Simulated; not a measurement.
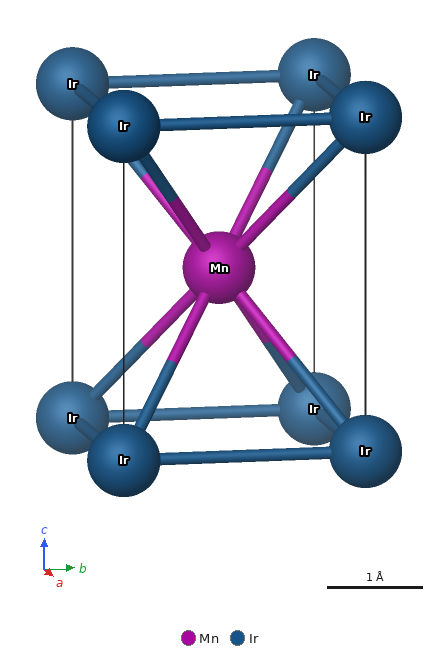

Lattice vibrations of crystalline MnIr, space group P4/mmm (No. 123), at the zone centre. The picture is a ball-and-stick view of the cell of the calculation, seen slightly off an axis.

These are results of an electronic-structure code, DFT LDA, scalar-relativistic, plane waves, PAW, not measurements.

Input
```yaml
crystal:
  lattice:
    - [2.6003141456, 0.0, 0.0]
    - [0.0, 2.6003141456, 0.0]
    - [0.0, 0.0, 3.5725673488]
  atoms:
    - { symbol: Mn, position: [0.5, 0.5, 0.5] }
    - { symbol: Ir, position: [0.0, 0.0, 0.0] }
basis:
  ecutwfc: 420
kpoints:
  mp_grid: { grid: [16, 16, 12] }
hamiltonian:
  xc: lda
scf:
  occupations: { method: fermi_dirac, width: 0.15 }
output:
  eigenvalues: true
phonons:
  method: dfpt
  eigenvectors: true
  qmesh: [4, 4, 4]
  temperatures: { t_max: 1000, t_step: 100 }
  qpath:
    path:
      - [[0.0, 0.0, 0.0], [0.0, 0.5, 0.0], [0.5, 0.5, 0.0], [0.0, 0.0, 0.0], [0.0, 0.0, 0.5], [0.0, 0.5, 0.5], [0.5, 0.5, 0.5], [0.0, 0.0, 0.5]]
      - [[0.0, 0.5, 0.0], [0.0, 0.5, 0.5]]
      - [[0.5, 0.5, 0.0], [0.5, 0.5, 0.5]]
    npoints: 8
```

Command:
```bash
dft run input.yaml --threads 2 --pin off --max-ram 6144MiB --backend cpu --events-out ev --progress --plain --runs-dir out
```

The frequencies depend somewhat on the k-mesh and the smearing.

> List the optical modes.

The calculation's cell holds 2 atoms, so there are 3 optical modes, in 2 levels. The optical modes span E_u + A₂u. No level is unstable.

| level | symmetry | frequency (cm⁻¹) | activity |
| --- | --- | --- | --- |
| 1 | E_u | 169 | infrared-active |
| 2 | A₂u | 170 | infrared-active |

In this calculation the crystal has no gap, so free carriers would screen its infrared response.

The displacement patterns (one member of each degenerate set):

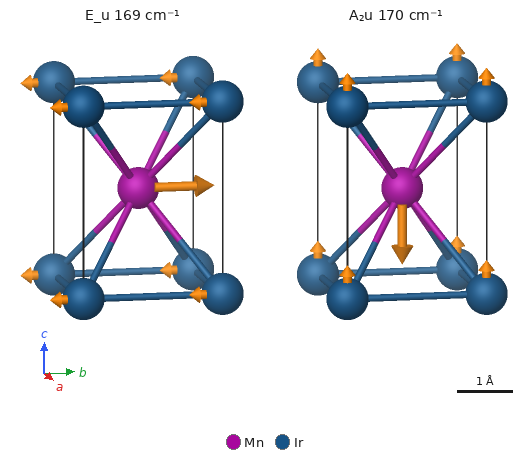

Limits of the set-up: an element that often carries a moment was run without spin polarisation.

The LDA phonon run behind this took 78 min (wall time) on 2 threads of Intel Xeon at 2.5 GHz (Skylake/Cascade Lake), with a peak memory of 4 GiB. The host was shared, and the program was a development build.
